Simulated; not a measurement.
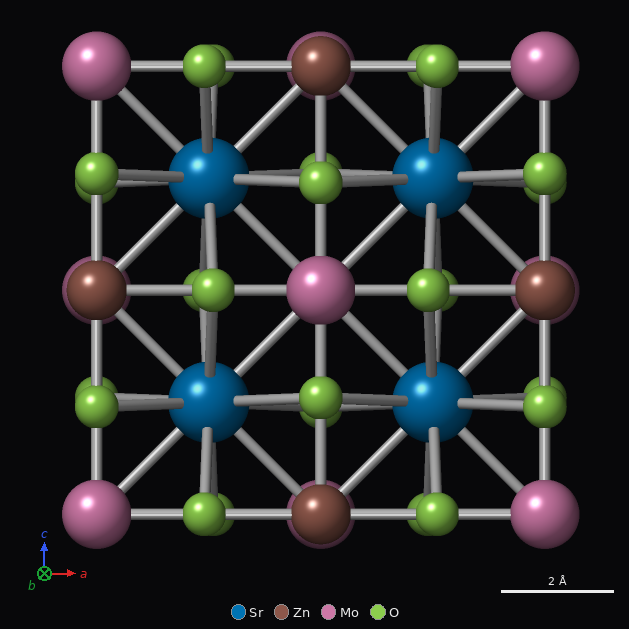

The image is a ball-and-stick drawing of a crystal, viewed along the b axis. The conventional unit cell is outlined; an atom on or near a face, edge or corner is repeated at each equivalent position.

Cell constants: a = 8.007 Å, b = 8.007 Å, c = 8.007 Å, α = 90.00°, β = 90.00°, γ = 90.00°.

Sticks mark Mo–O up to 2.42 Å, O–Sr up to 3.39 Å, O–Zn up to 2.44 Å (cut-off distances).

The composition is Sr2ZnMoO6.

**Lattice type?**

Face-centred cubic.

**Describe the environment of the Zn atoms.**

Six O in an octahedral arrangement at about 2.1 Å.

**What is Sr bonded to?**

Twelve O in a cuboctahedral arrangement at about 2.8 Å.

**Is the bonded network molecular, chain-like, layered or three-dimensional?**

The bonds build a three-dimensional framework.

The starting point was a structure as deposited in the Crystallography Open Database. A relaxation with the program, DFT PBE, scalar-relativistic, plane waves, PAW gave the geometry drawn.

Run time: the PBE cell relaxation behind this (10 atoms in its input) took 16 s on one thread of Intel Xeon Platinum 8488C (Sapphire Rapids), with a peak memory of 0.53 GiB. The host was shared with other jobs. The program was a development build.
